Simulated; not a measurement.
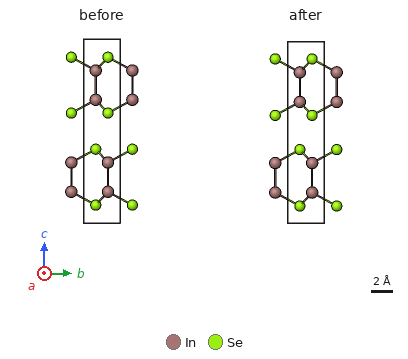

The structure of crystalline InSe (set up in P6_3/mmc) before (left) and after (right) a relaxation, at one scale.

Style: ball-and-stick. Shown: the cell of the calculation, along the a axis.

The calculation used DFT PBE, scalar-relativistic, plane waves, PAW.

Input
```yaml
crystal:
  lattice:
    - [4.0280246316, 0.0, 0.0]
    - [-2.0140123158, 3.4883716581, 0.0]
    - [0.0, 0.0, 17.5219381144]
  atoms:
    - { symbol: In, position: [0.3333333333, 0.6666666667, 0.170392598] }
    - { symbol: In, position: [0.6666666667, 0.3333333333, 0.670392598] }
    - { symbol: In, position: [0.3333333333, 0.6666666667, 0.329607402] }
    - { symbol: In, position: [0.6666666667, 0.3333333333, 0.829607402] }
    - { symbol: Se, position: [0.3333333333, 0.6666666667, 0.5982063134] }
    - { symbol: Se, position: [0.6666666667, 0.3333333333, 0.0982063134] }
    - { symbol: Se, position: [0.3333333333, 0.6666666667, 0.9017936866] }
    - { symbol: Se, position: [0.6666666667, 0.3333333333, 0.4017936866] }
basis:
  ecutwfc: 420
kpoints:
  mp_grid: { grid: [12, 12, 2] }
hamiltonian:
  xc: pbe
scf:
  occupations: { method: gaussian, width: 0.02 }
output:
  forces: true
  stress: true
  eigenvalues: true
relax:
  adjacent_minimum: "off"
  f_tol: 0.01
  max_steps: 30
  cell: { stress_tol: 0.1, fix: [volume] }
```

Command:
```bash
dft run input.yaml --threads 1 --pin off --max-ram 2560MiB --backend cpu --events-out ev --progress --plain --runs-dir out
```

What changed between the two?

Answer. After 2 accepted moves (4 points after the start) the energy has fallen by 27.1 meV per cell of the calculation. The largest force component goes from 0.24 to 0.0037 eV/Å. Pressure: 1.90 GPa at the start and 0.84 GPa at the end. The line search rejected the trial step at point 1 of the run, counted from 0. At 1 point the geometry stayed and the basis and grid were re-selected for the new cell (energy shift of less than 0.05 meV per cell of the calculation at most each time). The largest moves relative to the cell, 0.066 Å, are those of Se5, Se6, Se7 and Se8. Se7 goes along +c. By element the largest moves are Se 0.066 Å, In 0.031 Å. The drawn cell changes at constant volume: a = b 4.028 → 4.058 Å (+0.7 %), c 17.522 → 17.267 Å (−1.5 %). Near-neighbour distances that change, for instance: In1–Se6 2.647 → 2.670 Å, In1–In3 2.790 → 2.811 Å. The space group stays P6_3/mmc (No. 194).

Limits of the set-up: without a dispersion correction the spacing of layers or molecules that only dispersion holds together is unreliable.

Timing: a run of the PBE fixed-volume relaxation behind this (8 atoms in its input) took 4.1 min of wall time on one thread of Intel Xeon Platinum 8375C (Ice Lake), with a peak memory of 0.83 GiB. The host was shared, so the time is rough. The program was a development build.
